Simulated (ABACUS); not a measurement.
**Single-point calculation at one volume of an equation of state, with input and output: BeTe (part 2 of 2)**

BeTe (F-43m, 2 atoms in the cell); Kohn-Sham DFT of a periodic cell, PBEsol, PseudoDojo NC SR 0.4.1 PBEsol standard, no spin polarisation (ABACUS 3.10.1); cutoff 1210.91 eV, 8×8×8 k-mesh, fermi-dirac of 0.05 eV. The structure derives from an entry of the Crystallography Open Database. It belongs to a series of runs on one base structure; here: volume scaled by 1.02.

Geometry of the input (Å; fractional positions):
```
0.0000  2.7883  2.7883
2.7883  0.0000  2.7883
2.7883  2.7883  0.0000
Te 0.7500  0.7500  0.7500
Be 0.0000  0.0000  0.0000
```

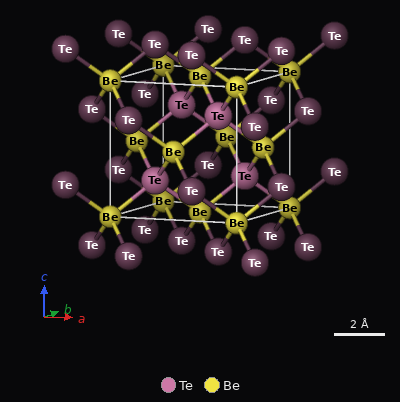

*The structure as given in the input (ball-and-stick view of the cell 4 times as large as that of the calculation, set on its symmetry axes, seen slightly off an axis; neighbours outside the cell are drawn fainter). An atom can appear more than once, as a periodic image.*

## Output, continued
```
 number of pseudo atomic orbitals for Te is 3
WARNING: norm of atomic wavefunction # 2 of atomic type Te is 0.999977, renormalized
WARNING: norm of atomic wavefunction # 3 of atomic type Te is 0.99875, renormalized

 number of pseudo atomic orbitals for Be is 2
WARNING: norm of atomic wavefunction # 2 of atomic type Be is 0.998097, renormalized

 -------------------------------------------
 SELF-CONSISTENT
 -------------------------------------------
                                 init_chg = atomic

 PW ALGORITHM --------------- ION=   1  ELEC=   1--------------------------------
 Notice: Threshold on eigenvalues was too large.
 hsover_error=0.2 > DRHO=0.03586
 Origin diag ethr = 0.01
 New diag ethr = 0.0001793

 Density error is 0.0360307867413
                          Error Threshold = 0.000179300086184
----------------------------------------------------------
     Energy           Rydberg                 eV
----------------------------------------------------------
 E_KohnSham     -237.1731377095      -3226.9060853873
 E_Harris       -237.0711349459      -3225.5182665912
 E_Fermi        0.6436785650         8.7576961639
----------------------------------------------------------

 PW ALGORITHM --------------- ION=   1  ELEC=   2--------------------------------

 Density error is 0.00231966778845
                          Error Threshold = 0.000180153933707
----------------------------------------------------------
     Energy           Rydberg                 eV
----------------------------------------------------------
 E_KohnSham     -237.1762639158      -3226.9486196061
 E_Harris       -236.8495212945      -3222.5030581777
 E_Fermi        0.6511209153         8.8589545351
----------------------------------------------------------

 PW ALGORITHM --------------- ION=   1  ELEC=   3--------------------------------

 Density error is 0.000118392154073
                          Error Threshold = 1.15983389422e-05
----------------------------------------------------------
     Energy           Rydberg                 eV
----------------------------------------------------------
 E_KohnSham     -237.1765136250      -3226.9520170750
 E_Harris       -237.1776071876      -3226.9668957573
 E_Fermi        0.6563904192         8.9306498138
----------------------------------------------------------

 PW ALGORITHM --------------- ION=   1  ELEC=   4--------------------------------

 Density error is 5.09161443547e-06
                          Error Threshold = 5.91960770367e-07
----------------------------------------------------------
     Energy           Rydberg                 eV
----------------------------------------------------------
 E_KohnSham     -237.1765294819      -3226.9522328189
 E_Harris       -237.1690551859      -3226.8505398049
 E_Fermi        0.6578526784         8.9505448709
----------------------------------------------------------

 PW ALGORITHM --------------- ION=   1  ELEC=   5--------------------------------

 Density error is 1.25107378795e-07
                          Error Threshold = 2.54580721773e-08
----------------------------------------------------------
     Energy           Rydberg                 eV
----------------------------------------------------------
 E_KohnSham     -237.1765309232      -3226.9522524284
 E_Harris       -237.1763758080      -3226.9501419783
 E_Fermi        0.6580106828         8.9526946307
----------------------------------------------------------

 PW ALGORITHM --------------- ION=   1  ELEC=   6--------------------------------

 Density error is 3.82268979026e-09
                          Error Threshold = 6.25536893976e-10
----------------------------------------------------------
     Energy           Rydberg                 eV
----------------------------------------------------------
 E_KohnSham     -237.1765309497      -3226.9522527895
 E_KS(sigma->0) -237.1765309497      -3226.9522527893
 E_Harris       -237.1763327031      -3226.9495555060
 E_band         -32.4072328748       -440.9230235100
 E_one_elec     -114.9403027026      -1563.8430465998
 E_Hartree      59.3700476014        807.7709379100
 E_xc           -53.5291308643       -728.3011887415
 E_Ewald        -128.0771449842      -1742.5789553579
 E_entropy(-TS) -0.0000000000        -0.0000000004
 E_descf        0.0000000000         0.0000000000
 E_exx          0.0000000000         0.0000000000
 E_Fermi        0.6580325488         8.9529921328
----------------------------------------------------------

 charge density convergence is achieved
 final etot is -3226.9522528 eV
 EFERMI = 8.9529921328 eV

 STATE ENERGY(eV) AND OCCUPATIONS    NSPIN == 1
 1/8 kpoint (Cartesian) = 0.0000 0.0000 0.0000 (4111 pws)
       1       -91.3854     0.00390625
       2       -28.2460     0.00390625
       3       -28.2460     0.00390625
       4       -28.2460     0.00390625
       5       -28.2314     0.00390625
       6       -28.2314     0.00390625
       7       -4.48357     0.00390625
       8        8.04907     0.00390625
       9        8.04907     0.00390625
      10        8.04907     0.00390625
      11        11.6664    1.05497e-26
      12        11.6664    1.05497e-26
      13        11.6664    1.05497e-26
      14        11.9998    1.34177e-29

 2/8 kpoint (Cartesian) = 0.022415 0.022415 0.022415 (4159 pws)
       1       -91.3854      0.0312500
       2       -28.2456      0.0312500
       3       -28.2454      0.0312500
       4       -28.2454      0.0312500
       5       -28.2314      0.0312500
       6       -28.2314      0.0312500
       7       -4.32971      0.0312500
       8        6.68624      0.0312500
       9        7.80204      0.0312500
      10        7.80204      0.0312500
      11        11.6259    1.89846e-25
      12        12.0271    6.21640e-29
      13        12.0271    6.21640e-29
      14        13.3057    4.87364e-40

 3/8 kpoint (Cartesian) = 0.044829 0.044829 0.044829 (4155 pws)
       1       -91.3854      0.0312500
       2       -28.2448      0.0312500
       3       -28.2442      0.0312500
       4       -28.2442      0.0312500
       5       -28.2311      0.0312500
       6       -28.2311      0.0312500
       7       -3.90364      0.0312500
       8        4.61141      0.0312500
       9        7.34616      0.0312500
      10        7.34616      0.0312500
      11        11.4142    1.30930e-23
      12        12.5671    1.26811e-33
      13        12.5671    1.26811e-33
      14        15.2297    9.47143e-57

 4/8 kpoint (Cartesian) = 0.067244 0.067244 0.067244 (4176 pws)
       1       -91.3854      0.0312500
       2       -28.2440      0.0312500
       3       -28.2432      0.0312500
       4       -28.2432      0.0312500
       5       -28.2306      0.0312500
       6       -28.2306      0.0312500
       7       -3.35627      0.0312500
       8        2.96588      0.0312500
       9        6.99852      0.0312500
      10        6.99852      0.0312500
      11        11.2458    3.80261e-22
      12        12.6757    1.44498e-34
      13        12.6757    1.44498e-34
      14        15.8955    1.56059e-62

 5/8 kpoint (Cartesian) = 0.089659 0.089659 0.089659 (4140 pws)
       1       -91.3854      0.0156250
       2       -28.2437      0.0156250
       3       -28.2429      0.0156250
       4       -28.2429      0.0156250
       5       -28.2304      0.0156250
       6       -28.2304      0.0156250
       7       -3.06710      0.0156250
       8        2.29942      0.0156250
       9        6.87420      0.0156250
      10        6.87420      0.0156250
      11        11.1858    6.31278e-22
      12        12.6312    1.76068e-34
      13        12.6312    1.76068e-34
      14        15.8265    3.10146e-62

 6/8 kpoint (Cartesian) = 0.0000 0.0000 0.044829 (4144 pws)
       1       -91.3854      0.0234375
       2       -28.2462      0.0234375
       3       -28.2449      0.0234375
       4       -28.2449      0.0234375
       5       -28.2318      0.0234375
       6       -28.2310      0.0234375
       7       -4.27821      0.0234375
       8        6.92747      0.0234375
       9        7.35359      0.0234375
      10        7.35359      0.0234375
      11        11.2529    2.47307e-22
      12        12.6739    1.12294e-34
      13        12.6739    1.12294e-34
      14        13.0340    8.37570e-38

[... levels at 2 further k points ...]

------------------------------------------------------------------------------------------
 TOTAL-FORCE (eV/Angstrom)
------------------------------------------------------------------------------------------
                       Te1         0.0000000000         0.0000000000         0.0000000000
                       Be1         0.0000000000         0.0000000000         0.0000000000
------------------------------------------------------------------------------------------

----------------------------------------------------------------
 TOTAL-STRESS (KBAR)
----------------------------------------------------------------
        10.7254556524        -0.0000000000        -0.0000000000
        -0.0000000000        10.7254556524         0.0000000000
        -0.0000000000         0.0000000000        10.7254556524
----------------------------------------------------------------
 TOTAL-PRESSURE: 10.725456 KBAR

 --------------------------------------------
 !FINAL_ETOT_IS -3226.9522527894841915 eV
 --------------------------------------------
```

## Standard output
```
ABACUS v3.10.1

               Atomic-orbital Based Ab-initio Computation at UStc

%%%%%%%%%%%%%%%%%%%%%%%%%%%%%%%%%%%%%%%%%%%%%%%%%%%%%%%%%%%%%%%%%%%%%%%%%%%%%%%%%%%%%%%%%%%%%%%%%%%%%%%%%
 Warning: the number of valence electrons in pseudopotential > 6 for Te: [Kr] 4d10 5s2 5p4
 Warning: the number of valence electrons in pseudopotential > 2 for Be: [He] 2s2
 Pseudopotentials with additional electrons can yield (more) accurate outcomes, but may be less efficient.
 If you're confident that your chosen pseudopotential is appropriate, you can safely ignore this warning.
%%%%%%%%%%%%%%%%%%%%%%%%%%%%%%%%%%%%%%%%%%%%%%%%%%%%%%%%%%%%%%%%%%%%%%%%%%%%%%%%%%%%%%%%%%%%%%%%%%%%%%%%%

 UNIFORM GRID DIM        : 45 * 45 * 45
 UNIFORM GRID DIM(BIG)   : 45 * 45 * 45
 ---------------------------------------------------------
 Self-consistent calculations for electrons
 ---------------------------------------------------------
 SPIN    KPOINTS         PROCESSORS  THREADS
 1       29              4           4
 ---------------------------------------------------------
 Use plane wave basis
 ---------------------------------------------------------
 ELEMENT NATOM       XC
 Te      1
 Be      1
 ---------------------------------------------------------
 Initial plane wave basis and FFT box
 ---------------------------------------------------------
 -------------------------------------------
 SELF-CONSISTENT :
 -------------------------------------------
 START CHARGE      : atomic
 ITER       ETOT/eV          EDIFF/eV         DRHO
 DA1     -3.22690609e+03   0.00000000e+00   3.6031e-02
 DA2     -3.22694862e+03  -4.25342188e-02   2.3197e-03
 DA3     -3.22695202e+03  -3.39746886e-03   1.1839e-04
 DA4     -3.22695223e+03  -2.15743871e-04   5.0916e-06
 DA5     -3.22695225e+03  -1.96095118e-05   1.2511e-07
 DA6     -3.22695225e+03  -3.61109828e-07   3.8227e-09
----------------------------------------------------------------
 TOTAL-STRESS (KBAR)
----------------------------------------------------------------
        10.7254556524        -0.0000000000        -0.0000000000
        -0.0000000000        10.7254556524         0.0000000000
        -0.0000000000         0.0000000000        10.7254556524
----------------------------------------------------------------
 TOTAL-PRESSURE: 10.725456 KBAR
```

## Summary

| quantity | value |
| --- | --- |
| outcome | converged |
| space group (tolerance 0.01 Å) | F-43m (216) |
| electrons treated | 20 |
| free energy | −3226.9523 eV |
| Fermi energy | 8.953 eV |
| gap on the k-point mesh | 1.80 eV |
| pressure | 1.07 GPa |
| largest force (length of the vector) | under 0.001 eV/Å |

Hardware: 4 MPI ranks of Intel Xeon Platinum 8488C (Sapphire Rapids). The host was shared with other jobs.
